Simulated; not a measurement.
**Energy of WC along a shift of atoms along one path**

System: WC (Cm, 2 atoms in the cell).
Method: DFT PBE, scalar-relativistic, plane waves, PAW, no spin polarisation.

The 8 runs differ only in the geometry, by a shift of atoms along one path in a fixed cell. The shift s is measured from run 5: C2 moves along the Cartesian direction (−0.66, −0.38, −0.65). The structure derives from an entry of the Crystallography Open Database.

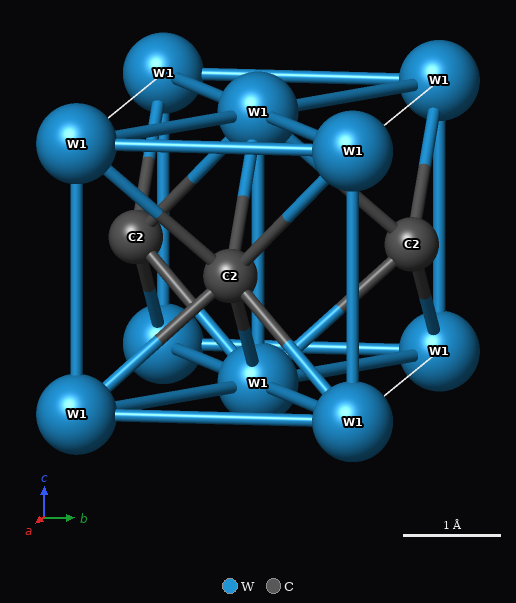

Figure 1. The structure of run 5 (ball-and-stick view of the cell 2 times as large as that of the calculation, set on its symmetry axes, seen slightly off an axis; atoms are numbered from 1 in the order of the input). An atom can appear more than once, as a periodic image.

**Input of run 5**
```yaml
crystal:
  lattice:
    - [2.900501436, 0.0, 0.0]
    - [-1.450250718, 2.5119079273, 0.0]
    - [0.0, 0.0, 2.829]
  atoms:
    - { symbol: W, position: [0.0, 0.0, 0.0] }
    - { symbol: C, position: [0.6362538297, 0.3181269149, 0.4771903723] }
basis:
  ecutwfc: 420
kpoints:
  mp_grid: { grid: [18, 18, 16] }
hamiltonian:
  xc: pbe
scf:
  occupations: { method: gaussian, width: 0.15 }
output:
  forces: true
  stress: true
  eigenvalues: true
```

Command:
```bash
dft run input.yaml --threads 1 --pin off --max-ram 2560MiB --backend cpu --events-out ev --progress --plain --runs-dir out
```

Lattice vectors (Å) and fractional positions of run 5:
```
   2.900501    0.000000    0.000000
  -1.450251    2.511908    0.000000
   0.000000    0.000000    2.829000
W   0.000000  0.000000  0.000000
C   0.636254  0.318127  0.477190
```

Run 3 differs from it as follows:
```diff
-    - { symbol: C, position: [0.6362538297, 0.3181269149, 0.4771903723] }
+    - { symbol: C, position: [0.6970795036, 0.3485397518, 0.5228096277] }
```

**Results, with one run withheld**

| run | shift s of C2 (Å) | free energy per atom, from the lowest run given (meV) | pressure (GPa) | force along the path (eV/Å) |
| --- | --- | --- | --- | --- |
| 1 | −0.3000 | 142.49 | 15.67 | 3.055 |
| 2 | −0.2500 | 75.80 | 12.56 | 2.282 |
| 3 | −0.2000 | ? | ? | ? |
| 4 | −0.0500 | 0.00 | 8.92 | −0.787 |
| 5 | 0.0000 | 30.02 | 10.35 | −1.625 |
| 6 | 0.0500 | 81.82 | 12.80 | −2.532 |
| 7 | 0.0750 | 116.48 | 14.42 | −3.019 |
| 8 | 0.1000 | 157.40 | 16.32 | −3.532 |

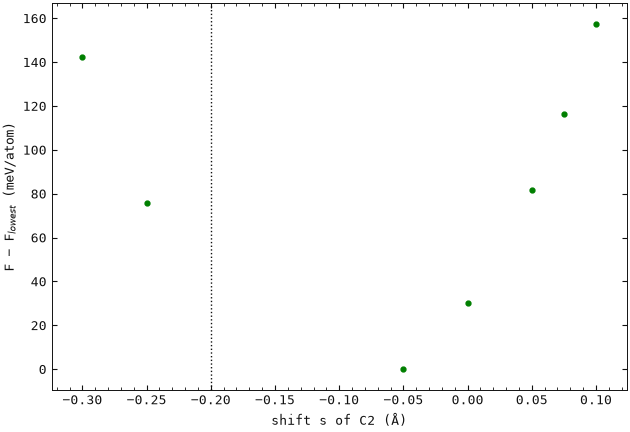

Figure 2. Free energy per atom of the runs given; the dotted line marks run 3.

Estimate the energy of run 3 from the others.

A cubic polynomial in the coordinate, fitted to the 7 runs given, misses them by at most 0.71 meV per atom. With x = s + 0.0536, it reads F = −2.1199 + 377.83 x + 4136.2 x² + 915.89 x³ (meV per atom). At run 3 it gives 28.34 meV per atom, and the run itself gives 28.30. The slope of the fit gives a force −dF/ds of 1.549 eV/Å along the path (summed over the atoms that move), and the printed forces give 1.519 eV/Å. The fit has its minimum at s = −0.1000 Å.

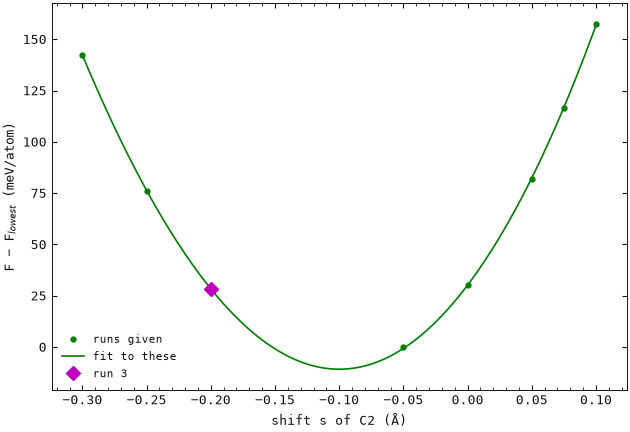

Figure 3. The fit and the withheld run.

**Output, shortened to warnings, some set-up lines, iterations and results (run 3)**
```
Basis set: ecut = 420 eV, 405 PW (Γ), exchange–correlation on 40×40×40 points (8 copies of the dense FFT grid, shifted against one another)
Symmetry: 2 space group operations
k-points: 1379 of 5184 (time reversal used)
Initial density: superposition of atomic densities (neutral atoms: chi_scale 0, normalization atom), corrected by the library's trained network
[...]
SCF iter   1: F=—  HF=-10635.969868 eV  |F-HF|=—  |Δ(HF+E_count)|=         —  Δρ=7.11e-3  dr2=2.33e-3  ethr=1.77e-3  ⟨swp⟩=5.0  Hψ=86761  notcnv=0
SCF iter   2: F=—  HF=-10635.972232 eV  |F-HF|=—  |Δ(HF+E_count)|=   2.36e-3  Δρ=4.12e-3  dr2=8.16e-4  ethr=1.30e-5  ⟨swp⟩=1.9  Hψ=34280  notcnv=0
SCF iter   3: F=—  HF=-10635.973218 eV  |F-HF|=—  |Δ(HF+E_count)|=   9.86e-4  Δρ=3.69e-4  dr2=2.60e-5  ethr=4.53e-6  ⟨swp⟩=2.4  Hψ=27284  notcnv=0
SCF iter   4: F=—  HF=-10635.973193 eV  |F-HF|=—  |Δ(HF+E_count)|=   2.51e-5  Δρ=1.23e-4  dr2=2.01e-6  ethr=1.45e-7  ⟨swp⟩=2.9  Hψ=30664  notcnv=0
SCF iter   5: F=—  HF=-10635.973193 eV  |F-HF|=—  |Δ(HF+E_count)|=   3.37e-7  Δρ=2.54e-5  dr2=1.17e-7  ethr=1.11e-8  ⟨swp⟩=2.0  Hψ=28888  notcnv=0
SCF iter   6: F=-10635.973193 eV  HF=-10635.973193 eV  |F-HF|=7.80e-9  |Δ(HF+E_count)|=   4.27e-8  Δρ=7.87e-6  dr2=1.14e-8  ethr=5.56e-10  ⟨swp⟩=4.5  Hψ=64192  notcnv=0
SCF 1 converged in 6 iterations: F = -10635.973193 eV  dr2 = 1.14e-8
SCF converged after 6 iterations
Free energy (F): -10635.973193 eV
Harris-Foulkes:  -10635.973193 eV  (|F-HF|=7.80e-9)
Internal energy: -10635.970206 eV  (E = F + TS)
E sigma→0 (E₀):  -10635.971700 eV
Entropy (-TS):   -0.002987 eV (-1.493 meV/atom)
Fermi energy:    20.757940 eV
--- Per-component energies (eV) ---
  E_band       = -55.696435
  E_kinetic    = 542.973513
  E_local      = -661.693476  (includes V_loc(G=0)·N_el)
  E_nonlocal   = 25.643615
  E_hartree    = 234.687425
  E_xc         = -316.853322
  E_vxc        = -300.835621  (∫ρ·V_xc dr)
  E_paw        = -8661.251408  (= ΣΔE_a)
  E_vpaw       = -131.157063  (= ΣTr[D̂ρ^β])
  E_aug_tail   = -0.000054  (compensation charges beyond the density's cutoff)
  E_ewald      = -1799.476499
  E_smearing   = -0.002987  (= −TS)
  E_closure    = 0.000000  (closes the sum)
  Σ components = -10635.973193   (vs F -10635.973193, Δ=0.00e0)
--- Forces (eV/Å), atoms counted from 1 ---
  atom   1  W      1.01297773     0.58484297     0.96962920
  atom   2  C     -1.01297023    -0.58483863    -0.96956032
  max |Σ_I F_I| component: 6.89e-5 eV/Å
--- Stress (GPa, compression-positive) ---
        7.901944      -3.098710       1.550681
       -3.098710      11.480025       0.895286
        1.550681       0.895286      11.500450
  P = ⅓ Tr σ = 10.2941 GPa (102.941 kbar)
```

Notes: Spin–orbit coupling is left out, which matters for W.

Time and hardware: 8 timed runs behind this (PBE single point; inputs of 2 atoms) needed 32 to 34 s of wall time each (median 33 s), on one thread of Arm Neoverse V1. The hosts were shared with other jobs. The program was a development build.
